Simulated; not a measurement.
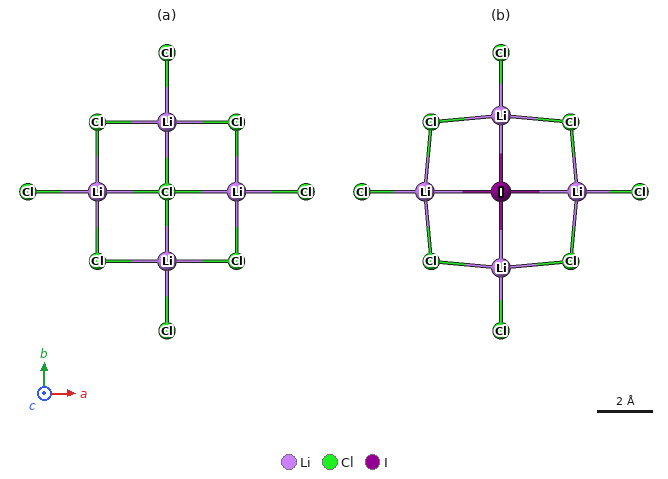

Left: perfect LiCl. Right: the same region with one point defect, after relaxing the atoms in a supercell of 32 sites. Style: ball-and-stick. Shown: the atoms within 5.4 Å of one point, in a slice 5.0 Å thick across the line of sight, along the c axis.

Theory: DFT PBE, scalar-relativistic, plane waves, PAW. Set-up: plane-wave cutoff 420 eV; k-point mesh 2 × 2 × 2; occupations gaussian; smearing width 0.01 eV; mesh shifted by (0.5, 0.5, 0.5); collinear spin. The cell is small and the k-mesh coarse, so the numbers are rough. A uniform background neutralises the charged cell. The axes drawn are those of the host's conventional cell.

**Which defect is it?**

A chlorine atom is replaced by iodine.

The charge state of the cell is +1.

**What does the relaxation do around it?**

In the host the Cl atom has 6 Li at 2.57 Å; the I atom ends with 6 Li at 2.82 Å. Of the host's atoms, a lithium atom moves furthest from its site, by 0.24 Å.

Wall times with 32 atoms in the input, where recorded: PBE single point, 5.5 s on 4 threads of Arm Neoverse N1; PBE relaxation, 36 s on 4 threads of Arm Neoverse V2. This isn't a like-for-like benchmark. The machines were shared with other jobs. The program was a development build.
